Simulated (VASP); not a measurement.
**A series of single points on La₂O₃**

System: La₂O₃ (5 atoms in the cell).
Method: Kohn-Sham DFT of a periodic cell, PBE, VASP PAW PBE potentials, recommended, no spin polarisation (VASP 6.6.1).

The 7 runs differ only in the geometry, by an even scaling of the cell at fixed fractional positions. The structure derives from a Materials Project entry.

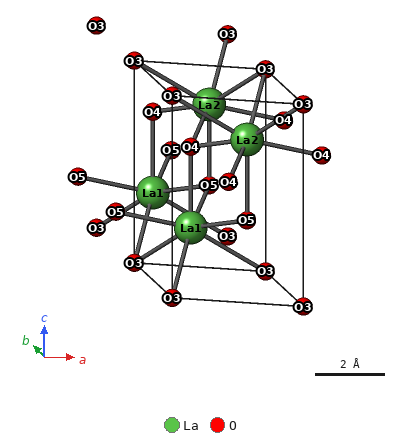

Figure 1. The structure of run 4 (ball-and-stick view of the cell of the calculation, repeated 1 × 2 × 1, seen slightly off an axis; bonded neighbours outside the cell are drawn too; atoms are numbered from 1 in the order of the input).

## INCAR of run 4
```
  PREC = Accurate
  ENCUT = 520
  EDIFF = 1E-7
  ISMEAR = -1
  SIGMA = 0.05
  LREAL = F
  LASPH = T
  NELM = 100
  ALGO = Normal
  ISIF = 2
  LWAVE = F
  LCHARG = T
  GGA = PE
  LELF = T
  LVHAR = T
  NBANDS = 28
```

## KPOINTS of run 4
```
regular mesh
0
Gamma
  8 8 5
```

## POSCAR of run 4
```
La2O3
1.0
    3.9307778780      0.0000000000      0.0000000000
   -1.9653889390      3.4041534990      0.0000000000
    0.0000000000      0.0000000000      6.1119535200
La O
2 3
Direct
    0.3333333333      0.6666666667      0.2462356800
    0.6666666667      0.3333333333      0.7537643200
    0.0000000000      0.0000000000      0.0000000000
    0.3333333333      0.6666666667      0.6458906500
    0.6666666667      0.3333333333      0.3541093500
```

Command:
```bash
cat potpaw_PBE.64/La/POTCAR potpaw_PBE.64/O/POTCAR > POTCAR
mpirun -np 1 vasp_std > vasp.out
```

Lattice vectors (Å) and fractional positions of run 4:
```
   3.930778    0.000000    0.000000
  -1.965389    3.404153    0.000000
   0.000000    0.000000    6.111954
La  0.333333  0.666667  0.246236
La  0.666667  0.333333  0.753764
O   0.000000  0.000000  0.000000
O   0.333333  0.666667  0.645891
O   0.666667  0.333333  0.354109
```

Run 2 has the same physical settings and fractional positions; its lattice vectors (Å) are:
```
   3.877653    0.000000    0.000000
  -1.938826    3.358146    0.000000
   0.000000    0.000000    6.029349
```

## Results, with one run withheld

| run | volume per atom (Å³) | free energy per atom, from the lowest run given (meV) | pressure (GPa) | gap on the mesh (eV) |
| --- | --- | --- | --- | --- |
| 1 | 15.375 | 39.57 | 11.24 | 3.93 |
| 2 | 15.703 | ? | ? | ? |
| 3 | 16.030 | 7.33 | 4.48 | 3.91 |
| 4 | 16.357 | 0.86 | 1.60 | 3.89 |
| 5 | 16.684 | 0.00 | −0.99 | 3.87 |
| 6 | 17.011 | 4.16 | −3.33 | 3.83 |
| 7 | 17.338 | 12.87 | −5.43 | 3.80 |

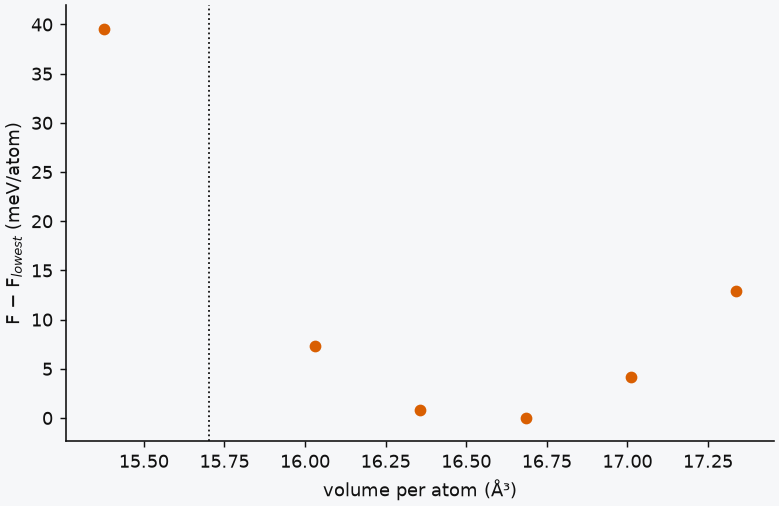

Figure 2. Free energy per atom of the runs given; the dotted line marks run 2.

Fit the runs given and predict run 2.

A cubic polynomial in V^(−2/3) (the Birch–Murnaghan form), fitted to the 6 runs given, misses them by at most 0.01 meV per atom. With x = V^(−2/3) − 0.15464 Å⁻², it reads F = 0.11198 + 1023.8 x + 6.3744e+05 x² + 4.4791e+05 x³ (meV per atom). At run 2 it gives 19.98 meV per atom, and the run itself gives 19.99. The slope of the fit gives a pressure −dF/dV of 7.82 GPa there, and the run prints 7.68 GPa. The two needn't agree exactly: the fit is approximate, and the printed stress carries an error of its own. The fit has its minimum at 16.573 Å³ per atom, where V d²F/dV² gives 129 GPa. Cell shape and fractional positions are held, so this is the stiffness under even scaling; the relaxed bulk modulus wasn't computed. The gap on the mesh goes, without turning, from 3.93 eV in run 1 to 3.80 eV in run 7; run 2 has 3.93 eV. These are gaps of this functional on this mesh, which can miss the band edges; they aren't the measured gap.

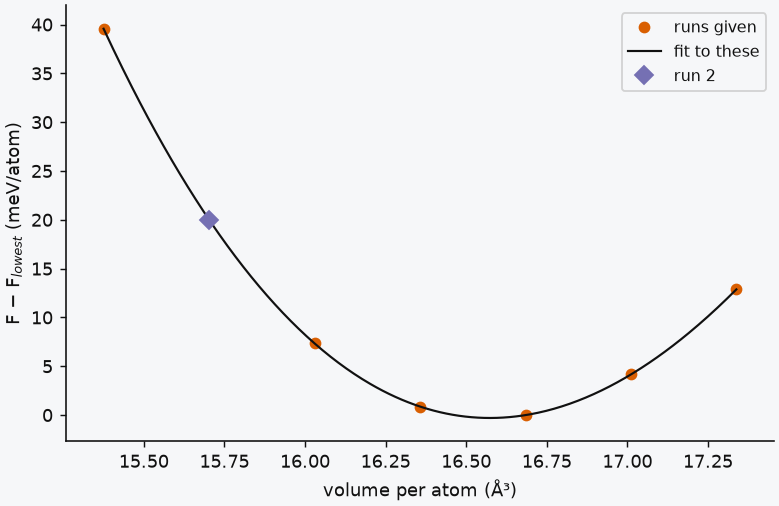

Figure 3. The fit and the withheld run.

## OSZICAR and lines of OUTCAR (run 2)
```
N       E                     dE             d eps       ncg     rms          rms(c)
DAV:   1     0.467521720720E+03    0.46752E+03   -0.15646E+04  2368   0.223E+03
DAV:   2     0.831153007438E+02   -0.38441E+03   -0.36636E+03  2952   0.359E+02
DAV:   3    -0.332073209438E+02   -0.11632E+03   -0.11205E+03  3680   0.197E+02
DAV:   4    -0.464612477421E+02   -0.13254E+02   -0.13214E+02  3836   0.717E+01
DAV:   5    -0.473577097254E+02   -0.89646E+00   -0.89582E+00  3952   0.200E+01    0.151E+01
DAV:   6    -0.417431871258E+02    0.56145E+01   -0.48143E+01  3664   0.384E+01    0.756E+00
DAV:   7    -0.417226583574E+02    0.20529E-01   -0.47929E+00  4344   0.198E+01    0.363E+00
DAV:   8    -0.417258388022E+02   -0.31804E-02   -0.58333E-01  4024   0.607E+00    0.124E+00
DAV:   9    -0.417184045092E+02    0.74343E-02   -0.10002E-01  4000   0.228E+00    0.341E-01
DAV:  10    -0.417206503924E+02   -0.22459E-02   -0.26392E-02  4008   0.109E+00    0.157E-01
DAV:  11    -0.417217311693E+02   -0.10808E-02   -0.68527E-03  4016   0.581E-01    0.115E-01
DAV:  12    -0.417217409600E+02   -0.97907E-05   -0.20774E-03  3624   0.291E-01    0.430E-02
DAV:  13    -0.417218007361E+02   -0.59776E-04   -0.78760E-04  3952   0.177E-01    0.240E-02
DAV:  14    -0.417218013706E+02   -0.63449E-06   -0.11463E-04  4072   0.878E-02    0.480E-03
DAV:  15    -0.417218017210E+02   -0.35040E-06   -0.96172E-06  3656   0.236E-02    0.216E-03
DAV:  16    -0.417218017299E+02   -0.89199E-08   -0.24253E-06  4040   0.107E-02    0.196E-03
DAV:  17    -0.417218017097E+02    0.20261E-07   -0.29047E-07  2776   0.475E-03
   1 F= -.41721802E+02 E0= -.41721802E+02  d E =-.429157E-10
[... from OUTCAR:]
  free energy    TOTEN  =       -41.72180171 eV
  energy without entropy =      -41.72180171  energy(sigma->0) =      -41.72180171
 E-fermi :   7.5167     XC(G=0): -10.6749     alpha+bet :-17.3306
  free  energy   TOTEN  =       -41.7218017097 eV
  energy  without entropy=      -41.7218017096  energy(sigma->0) =      -41.72180171
```

Wall times with 5 atoms in the input: PBE equation of state (6 runs), 98 s to 2 min each; PBE single point, 2 min. They ran on one MPI rank of Intel Xeon Platinum 8488C (Sapphire Rapids). Each time covers all that its run computed. The hosts were shared with other jobs, which can slow a run.
